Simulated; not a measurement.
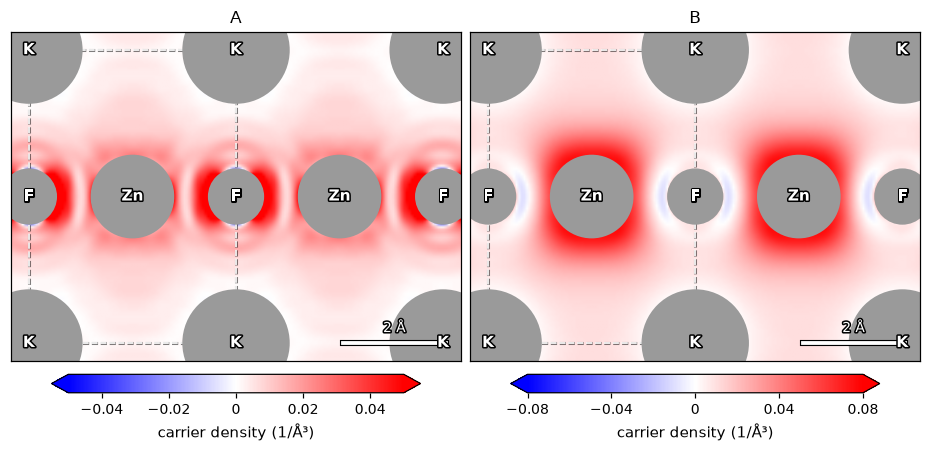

KZnF₃, doped once with holes and once with electrons (0.2 e in the calculation's cell of 5 atoms, uniform background, atoms fixed). Each panel shows the carrier's density (positive where it sits) on the (011) plane of the conventional cell; grey discs cover the cores. Cores are masked to 1.0 Å (K), 0.8 Å (Zn) and 0.6 Å (F).

Space group Pm-3m; the calculation finds a residual pressure of about 5 GPa at this fixed cell.

Theory: DFT PBE, scalar-relativistic, plane waves, PAW.

Question: Which panel shows the hole and which the electron?

Answer: A is the hole: outside the cores it is densest at the edge of the masked core of F; it divides as F about 65 %, Zn about 30 % and K about 10 %. B is the electron: outside the cores it is densest at the edge of the masked core of Zn; it divides as F about 60 %, Zn about 25 % and K about 15 %. Shares are sums over atomic cells sized by the Bader volumes, which fill 25 % (K), 15 % (Zn) and 60 % (F) of the cell, so only an excess over these marks a preference; they are shares of the net change, screening included, and the band-edge orbitals themselves can be more concentrated.

Run times: 16 s (hole) and 18 s (electron), on 2 threads of Intel(R) Xeon(R) Processor @ 2.70GHz, with other jobs on the host.
